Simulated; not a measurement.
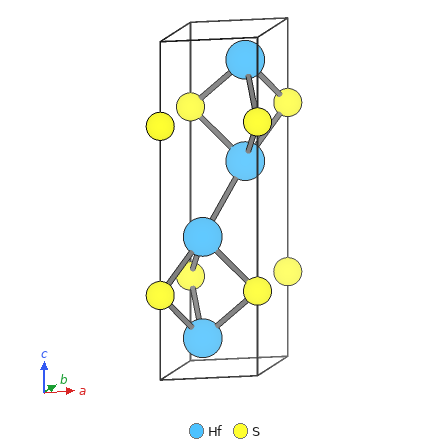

System: Hf₂S, space group P6_3/mmc (No. 194). The picture shows the cell.

The given structure:
```yaml
crystal:
  lattice:
    - [-3.38143, 0.00000, 0.00000]
    - [-1.69071, -2.92840, 0.00000]
    - [0.00000, 0.00000, 11.74095]
  atoms:
    - { symbol: Hf, position: [0.66667, 0.66667, 0.89973] }
    - { symbol: Hf, position: [0.33333, 0.33333, 0.39973] }
    - { symbol: Hf, position: [0.66667, 0.66667, 0.60027] }
    - { symbol: Hf, position: [0.33333, 0.33333, 0.10027] }
    - { symbol: S, position: [0.00000, 0.00000, 0.75000] }
    - { symbol: S, position: [0.00000, 0.00000, 0.25000] }
```

How it was computed, with an electronic-structure code: rigid opening of a crystal across a plane by lengthening cell vector c along the normal, one cut a cell, unrelaxed, by plane-wave density functional theory with PAW datasets, free energies less that of the undisturbed cell; scalar-relativistic. Level: r2SCAN, no spin polarisation.

wave cutoff 500 eV; k mesh 16×16×4; occupations Gaussian; smearing width 0.15 eV; k shift (0, 0, 0) (mesh steps); start relaxed; height of the cut 0 (fraction of cell vector c).

What does the calculation give for the separation energy against opening? The opening takes the values −0.30, −0.15, 0.00, 0.25, 0.50, 0.75, 1.00, 1.50, 2.00, 3.00, 4.50, 6.00 Å.

The energy levels off at about 5170 mJ/m², the work of separating the two rigid halves, or 2580 mJ/m² for each new face on average. The energy rises on both sides of the starting structure, which is therefore the lowest of these points. The separation energy is 660.9 mJ/m² at opening −0.30 Å and 5167.2 mJ/m² at 6.00 Å; the lowest computed point is at opening 0.00 Å (0.0 mJ/m²), in a single well. The greatest sampled traction is 26.7 GPa.

```json
{"opening (Å)": "-0.30", "separation energy (mJ/m²)": "660.9"}
{"opening (Å)": "-0.15", "separation energy (mJ/m²)": "147.3"}
{"opening (Å)": "0.00", "separation energy (mJ/m²)": "0.0"}
{"opening (Å)": "0.25", "separation energy (mJ/m²)": "269.3"}
{"opening (Å)": "0.50", "separation energy (mJ/m²)": "852.5"}
{"opening (Å)": "0.75", "separation energy (mJ/m²)": "1520.8"}
{"opening (Å)": "1.00", "separation energy (mJ/m²)": "2171.1"}
{"opening (Å)": "1.50", "separation energy (mJ/m²)": "3286.1"}
{"opening (Å)": "2.00", "separation energy (mJ/m²)": "4086.5"}
{"opening (Å)": "3.00", "separation energy (mJ/m²)": "4877.8"}
{"opening (Å)": "4.50", "separation energy (mJ/m²)": "5137.2"}
{"opening (Å)": "6.00", "separation energy (mJ/m²)": "5167.2"}
```

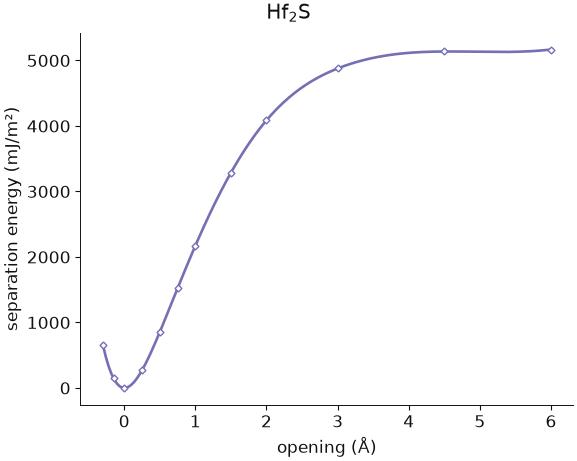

Run times: 12 of the runs behind this (r2SCAN single point; inputs of 6 atoms) took 43 to 68 s of wall time each (median 48 s), on 2 threads of virtual AMD Turin (Zen 5). Launch command: `dft run input.yaml --threads 2 --pin off --max-ram 5120MiB --backend cpu --events-out ev --progress --plain --runs-dir out`. The hosts were shared with other jobs. The program was a development build.
